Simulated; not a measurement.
Molecular dynamics of EuCd$_{2}$P$_{2}$ (part 7 of 7)

Continued. System: EuCd$_{2}$P$_{2}$ (disordered cell, 15 atoms in the cell). Method: DFT PBE, scalar-relativistic, plane waves, PAW, spin-polarised; cutoff 420 eV, 1×1×1 k-mesh, Gaussian smearing of 0.1 eV, collinear spins. The structure derives from a Materials Project entry. It belongs to a series of runs on one base structure; here: quench, thermostat set-point from 2760 to 300 K.

Geometry of the input (Å; fractional positions):
```
7.3846  0.0000  0.0000
0.0000  7.3846  0.0000
0.0000  0.0000  7.3846
Cd 0.0740  0.2012  0.2793
Cd 0.0461  0.7786  0.0337
Cd 0.7137  0.7921  0.5571
Cd 0.3334  0.8991  0.2303
Cd 0.9618  0.0643  0.7525
Cd 0.7104  0.2392  0.5673
Eu 0.3765  0.0147  0.7416
Eu 0.3142  0.5563  0.6128
Eu 0.7097  0.5243  0.1691
P  0.6850  0.9743  0.9977
P  0.4525  0.2977  0.3300
P  0.0393  0.7942  0.4727
P  0.5849  0.6607  0.8734
P  0.2342  0.3952  0.0012
P  0.9947  0.4825  0.8851
```

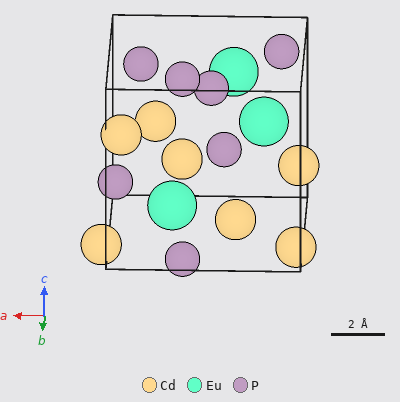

**Figure 1.** The geometry at step 220 of the log (spheres-only view of the cell of the calculation, seen at an oblique angle).

## Trajectory as extended XYZ, continued
```
15
Lattice="7.3846 0.0000 0.0000 0.0000 7.3846 0.0000 0.0000 0.0000 7.3846" Properties=species:S:1:pos:R:3:forces:R:3 step=180 time_fs=540.0 energy=-80366.58704 temperature=837.8 pressure_GPa=-0.61
Cd    0.1775    1.3725    2.0195    0.7050   0.3530  -0.0767
Cd    0.0569    5.7833    0.5337    0.1665  -0.7611   0.7181
Cd    4.9058    5.6447    3.7188   -0.4594   0.1696   0.3346
Cd    2.5039    6.6796    1.6240    0.4608   0.3288   0.6658
Cd    6.8643   -0.3769    5.7228   -0.2065   1.0828  -1.1918
Cd    5.8148    2.0646    3.8846   -0.4479   0.2949   0.1553
Eu    2.9994    0.8663    5.2881    0.1736   0.1905  -0.4015
Eu    1.6634    4.0135    4.3787   -0.2423  -0.1208   0.8076
Eu    4.8873    3.7529    1.2579   -0.3414  -0.1125  -1.0516
P     4.5379    6.6534    7.3411    0.4666   0.2575   0.8223
P     2.9645    2.2165    2.7018    0.8638  -0.7797  -0.1415
P     0.0027    5.9411    3.1536   -0.2289   0.7369  -0.5549
P     3.3253    5.6548    5.9189   -0.0644  -1.9519  -0.1158
P     1.0817    2.0577   -0.3633   -0.6134   0.4429  -0.0743
P     6.3915    2.5216    6.3352   -0.2322  -0.1309   0.1043
15
Lattice="7.3846 0.0000 0.0000 0.0000 7.3846 0.0000 0.0000 0.0000 7.3846" Properties=species:S:1:pos:R:3:forces:R:3 step=200 time_fs=600.0 energy=-80367.31352 temperature=980.8 pressure_GPa=-1.91
Cd    0.1987    1.5817    2.0173    0.8030   0.2330   0.0268
Cd    0.1343    5.9348    0.4737   -0.1347  -0.3832   0.1904
Cd    4.6835    5.5447    3.8913    0.2377  -0.0305  -0.5377
Cd    2.5158    6.6979    1.6486    0.6825   0.2425   0.8412
Cd    6.8208   -0.2666    5.5916   -0.0465   0.1399  -0.9588
Cd    5.7390    2.0473    3.8412   -0.6675   0.4554  -0.5753
Eu    2.8705    0.7748    5.3006    0.0186  -0.5251  -0.2061
Eu    1.5821    4.0275    4.6500   -0.2344   0.3689   0.1300
Eu    4.9450    3.8315    1.1625   -0.1083   0.2037  -0.7600
P     4.6567    6.9530    7.4469   -0.5017  -0.5056   0.2496
P     3.1204    2.3804    2.8098    0.5772  -0.7767   0.2175
P    -0.0536    5.9715    3.0640   -0.1231   0.3039   0.3998
P     3.5550    5.4729    6.2027   -0.0156  -0.3748   0.4350
P     1.0241    2.1954   -0.3520   -1.5614   0.3402  -0.2688
P     6.0867    2.2535    6.2634    1.0741   0.3085   0.8163
15
Lattice="7.3846 0.0000 0.0000 0.0000 7.3846 0.0000 0.0000 0.0000 7.3846" Properties=species:S:1:pos:R:3:forces:R:3 step=220 time_fs=660.0 energy=-80367.45952 temperature=558.8 pressure_GPa=-2.29
Cd    0.2735    1.5768    1.9587    0.1846   0.3991   0.7182
Cd    0.2255    5.9828    0.4317   -0.2537  -0.0304  -0.2114
Cd    4.5571    5.6128    3.8305   -0.3435  -0.1679   0.0389
Cd    2.4869    6.7608    1.8521    0.5629   0.2444   0.8745
Cd    6.8149   -0.3621    5.3725   -0.4484   0.2746   0.0191
Cd    5.6892    2.0732    3.9032   -0.2363   0.1927  -0.4414
Eu    2.7696    0.6855    5.4000   -0.0126  -0.3177   0.2533
Eu    1.5033    4.1578    4.8142   -0.2419  -0.1107  -1.3378
Eu    4.9973    3.8217    1.1808   -0.2419  -0.0629   0.3750
P     4.5021    6.6975    7.5590   -0.1679  -0.1672  -0.5432
P     3.0930    1.9768    2.7382    0.5112   0.5059   0.7666
P    -0.3102    5.9340    2.9859    0.6343  -0.2530   0.4026
P     3.4699    5.0242    6.5136    0.1862   0.7188  -0.5230
P     0.8923    2.4859   -0.3835    0.5953  -0.5908   0.3892
P     6.2300    2.4574    6.4029   -0.7286  -0.6347  -0.7805
15
Lattice="7.3846 0.0000 0.0000 0.0000 7.3846 0.0000 0.0000 0.0000 7.3846" Properties=species:S:1:pos:R:3:forces:R:3 step=240 time_fs=720.0 energy=-80368.07447 temperature=350.2 pressure_GPa=-2.31
Cd    0.2682    1.6778    2.0855    0.5296   0.1577   0.0803
Cd    0.2785    6.0099    0.3577   -0.0500   0.0533   0.1935
Cd    4.6368    5.6297    3.6850    0.1087  -0.1132   0.2652
Cd    2.5688    6.8894    2.0593    0.1884   0.0658   0.0389
Cd    6.6658   -0.3097    5.3453   -0.2046   0.1640   0.2559
Cd    5.6560    2.0848    3.8291   -0.5078   0.2081  -0.4712
Eu    2.7495    0.7156    5.3896   -0.3351  -0.3514   0.7520
Eu    1.5464    4.1803    4.7857   -0.3573  -0.6241  -0.7482
Eu    4.8673    3.7470    1.1955   -0.0143   0.0841  -0.9669
P     4.5136    6.7519    7.5545   -0.3463  -0.4317  -0.2090
P     3.0444    2.0684    2.8774    0.5910   0.5225   0.1255
P     0.0044    5.9749    3.0860   -0.2412   0.2191  -0.3580
P     3.4565    5.2513    6.2736    0.7880   0.5801   0.4198
P     0.7862    2.5032   -0.3155    0.6293  -0.3012   0.0904
P     6.1877    2.4013    6.2135   -0.7784  -0.2330   0.5317
```

## Summary

- outcome: finished
- mean temperature over the second half: 1084 K
- trajectory: 240 steps, 720 fs
- ensemble: nvt_langevin
- temperature in the input: 2760 K
- time step: 3.0 fs
- electrons treated: 201
- potential energy (free energy of the electrons) (last step): −80368.0745 eV
- Fermi energy (last step): 9.321 eV
- gap on the k-point mesh (last step): 0.29 eV
- net moment of the cell (last step): 20.95 μB
- integrated absolute moment (last step): 21.31 μB
- pressure (without the kinetic term) (last step): −2.49 GPa
- largest force (length of the vector) (last step): 1.065 eV/Å
- hardware: 8 threads of Arm Neoverse V1, 24 GiB of memory available, shared host
- wall time: 11 min (CPU time 77 min)
- peak memory: 0.73 GiB

The k-point mesh is coarse (a preliminary or cheap run), so energies and forces are approximate. The electronic state found may not be the lowest one. The program warns: the SCF threshold is loose for the printed forces; the SCF threshold is looser than advised for the printed stress. The mesh needn't hold the band edges, so the true gap of this method can differ. The thermostat's set value was ramped during the run, so the run isn't at equilibrium.
